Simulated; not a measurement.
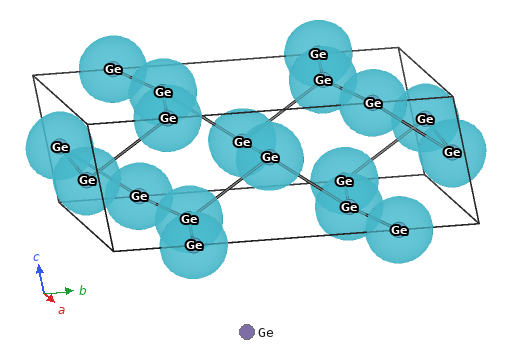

The picture shows: Ge. Isosurface of the valence pseudo-density at 0.5 e/Å³ (cyan), seen slightly off an axis. Sticks mark near contacts.

Space group C2/m; a cell that goes back to a database of computed crystals (as listed there, or changed since), not necessarily the ambient phase; computed pressure about −3 GPa in this cell.

These are results of Kohn-Sham DFT of a periodic cell, PBEsol, built-in PAW, not measurements.

Input

```
crystal:
  lattice:
    - [-0.0577148, 2.88574, 5.115665]
    - [2.630497, -0.05260994, 5.115665]
    - [2.5727822, 2.83313006, 0.0]
  atoms:
    - { symbol: Ge, position: [0.72649, 0.27351, 0.72649] }
    - { symbol: Ge, position: [0.27351, 0.72649, 0.27351] }
    - { symbol: Ge, position: [0.218133, 0.218133, 0.781867] }
    - { symbol: Ge, position: [0.781867, 0.781867, 0.218133] }
hamiltonian:
  xc: pbesol
  pseudopotentials: { kind: paw }
kpoints:
  mp_grid: { grid: [6, 6, 6] }
scf:
  occupations: { method: fermi_dirac, width: 0.05 }
output:
  forces: true
  stress: true
  eigenvalues: true
  write_density: true
  write_potential: true
  elf: true
  volumetric_format: npy
relax:
  f_tol: 0.01
  max_steps: 40
```

Command:

```sh
dft run input.yaml --threads 2 --pin off --max-ram 5632MiB --backend cpu --events-out ev --progress --plain --runs-dir out
```

Below, planes, directions and counts refer to the conventional cell (a = 5.26 Å, b = 10.23 Å, c = 3.83 Å, α = 90.00°, β = 131.10°, γ = 90.00°).

Q: How is the density connected at this value?

A: At this value the density breaks into separate islands; it holds about 75 % of the electrons treated as valence (semicore included). It bridges none of the near contacts. It is pinched off along the sampled Ge–Ge (2.63 Å), Ge–Ge (2.70 Å) and Ge–Ge (2.74 Å) contacts. On the grid the lowest density along these lines, outside the cores, is 0.36 e/Å³ (Ge–Ge, 2.63 Å), 0.32 e/Å³ (Ge–Ge, 2.70 Å) and 0.29 e/Å³ (Ge–Ge, 2.74 Å).

Q: Does the calculation make it a metal, or give it a gap?

A: It is metallic or semimetallic at this level of theory: no gap opens.

The PBEsol relaxation behind this (4 atoms in its input) took 11 s of wall time on 2 threads of Intel Xeon Platinum 8488C (Sapphire Rapids), with a peak memory of 0.48 GiB. The host was shared, and the program was a development build.
